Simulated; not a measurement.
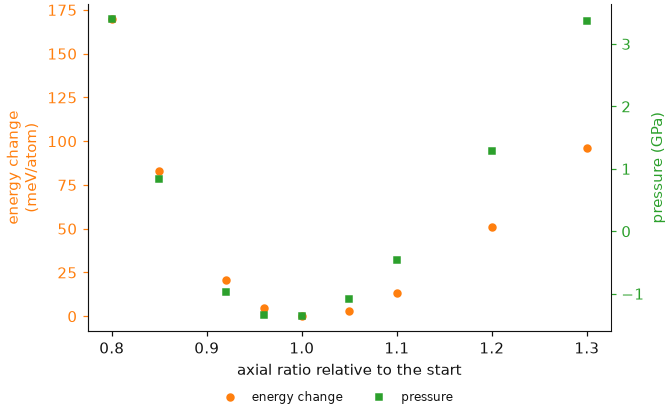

**Figure.** Energy change and pressure against relative axial ratio for Ge, space group Imma (No. 74).

The energy change is 170 meV/atom at relative axial ratio 0.80 and 96 meV/atom at 1.30; the lowest computed point is at relative axial ratio 1.00 (0 meV/atom), and no other minimum shows. The pressure goes from 3.398 GPa at relative axial ratio 0.80 to 3.365 GPa at 1.30, not monotonically, with a low of −1.361 GPa at 1.00, and changes sign near 0.88 and 1.13.

Computed with an electronic-structure code: deformation of a crystal at fixed volume, lengths along the axis scaled against those across it, fractional coordinates fixed, by plane-wave density functional theory with PAW datasets, free energies less that of the undisturbed cell, pressure positive in compression; scalar-relativistic. Level: r2SCAN, no spin polarisation.

| setting | value |
| --- | --- |
| wave cutoff | 500 eV |
| k mesh | 22×22×22 |
| occupations | Gaussian |
| smearing width | 0.15 eV |
| k shift | (0, 0, 0) (mesh steps) |
| start | as given |
| path | axial |
| axis direction | (0, 0, 1) (Cartesian unit vector) |

Starting cell:
```xyz
2
Lattice="-2.4959 2.6509 1.4369 2.4959 -2.6509 1.4369 2.4959 2.6509 -1.4369" Properties=species:S:1:pos:R:3 pbc="T T T"
Ge    2.4959   -1.3254    1.2529
Ge    0.0000    3.9763    0.1841
```

Limits of the calculation: reference crystal is not relaxed; the atomic fractions, and in a volume scan the shape, are frozen while scaling, which makes layered, chain and framework solids too stiff.

Cost: 9 of the runs behind this (r2SCAN single point; inputs of 2 atoms) needed 71 to 95 s of wall time each (median 76 s), on one thread of Intel Xeon at 2.7 GHz. Launch command: `dft run input.yaml --threads 1 --pin off --max-ram 2560MiB --backend cpu --events-out ev --progress --plain --runs-dir out`. The hosts were shared with other jobs. The program was a development build.
